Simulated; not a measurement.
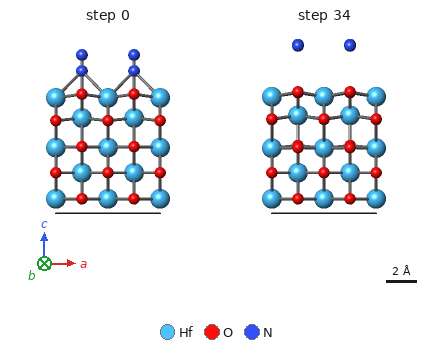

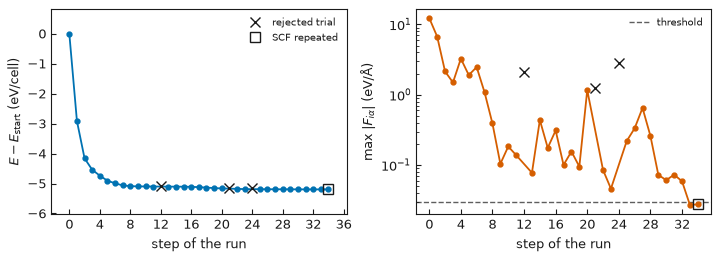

First and last geometry of a constrained relaxation of a slab of composition Hf$_{5}$N$_{2}$O$_{10}$ (cut from the Fm-3m phase), with the history of the run. The picture is a ball-and-stick view of the 2 × 1 repeat of the cell, outlined in the plane, without the vacuum (origin shifted), seen along the b axis.

Case: N2 put at a top O site. The slab is the (1 1 0) face of HfO2 with N2 on it. 6 atoms are held fixed.

All numbers below come from DFT PBEsol, scalar-relativistic, plane waves, PAW.

The input:
```yaml
crystal:
  lattice:
    - [3.5665804214, 0.0, 0.0]
    - [0.0, 5.0439064032, 0.0]
    - [0.0, 0.0, 27.2331608428]
  atoms:
    - { symbol: Hf, position: [0.5, 0.5, 0.31211948] }
    - { symbol: O, position: [0.0, 0.75, 0.31211948] }
    - { symbol: O, position: [0.0, 0.25, 0.31211948] }
    - { symbol: Hf, position: [0.0, 0.0, 0.3776017874] }
    - { symbol: O, position: [0.5, 0.25, 0.3776017874] }
    - { symbol: O, position: [0.5, 0.75, 0.3776017874] }
    - { symbol: Hf, position: [0.5, 0.5, 0.4408553992] }
    - { symbol: O, position: [0.0, 0.7495465127, 0.4433327952] }
    - { symbol: O, position: [0.0, 0.2504534873, 0.4433327952] }
    - { symbol: Hf, position: [0.0, 0.0, 0.5153065649] }
    - { symbol: O, position: [0.5, 0.2474829724, 0.5084740729] }
    - { symbol: O, position: [0.5, 0.7525170276, 0.5084740729] }
    - { symbol: Hf, position: [0.5, 0.5, 0.5657014906] }
    - { symbol: O, position: [0.0, 0.7402519562, 0.5752137628] }
    - { symbol: O, position: [0.0, 0.2597480438, 0.5752137628] }
    - { symbol: "N", position: [0.0, 0.7402519562, 0.6332312661] }
    - { symbol: "N", position: [0.0, 0.7402519562, 0.6736231988] }
basis:
  ecutwfc: 420
kpoints:
  mp_grid: { grid: [8, 5, 1] }
hamiltonian:
  xc: pbesol
scf:
  occupations: { method: gaussian, width: 0.05 }
output:
  forces: true
  eigenvalues: true
  write_density: true
  write_potential: true
  elf: true
  volumetric_format: npy
relax:
  adjacent_minimum: "off"
  f_tol: 0.03
  max_steps: 70
  constraints: [{ sites: [0, 1, 2, 3, 4, 5] }]
efield:
  axis: 3
  dipole_correction: true
  ramp_width: 0.04
```

Command:
```bash
dft run input.yaml --threads 2 --pin off --max-ram 5120MiB --backend cpu --events-out ev --progress --plain --runs-dir out
```

Read the history and describe the run.

Answer. It converged. The atom that moves furthest is N16 (1.74 Å at 9° to the normal (+c side)). Largest moves by element: N 1.74 Å, O 0.50 Å, Hf 0.46 Å. The cell doesn't change. Some distances before and after: O14–N16 1.580 → 3.274 Å, Hf13–N16 2.834 → 4.359 Å, O9–Hf10 2.332 → 2.935 Å, Hf7–O11 2.239 → 2.679 Å. Bonds break, among them: Hf13–N16 (2.83 → 4.36 Å), O14–N16 (1.58 → 3.27 Å). Bond angles that change, for instance: Hf4–O8–Hf10 112.0° → 135.3°, Hf7–O12–Hf13 106.1° → 119.7°, Hf7–O9–Hf7 109.5° → 120.6°. The energy falls by 5.197 eV per cell of the calculation in 30 accepted moves (34 points after the start). Largest force component: 12 eV/Å at the start, 0.028 eV/Å at the end. The line search rejected the trial steps at points 12, 21, 24 of the run, counted from 0. 1 step only repeated the SCF at the same geometry. The run took 46 min on 2 threads of Arm Neoverse V1, with other jobs on the host, peak memory 1.5 GiB.

Limits of the set-up: the periodic images lie only 3.6 Å apart, so the values are limited by the cell's size.
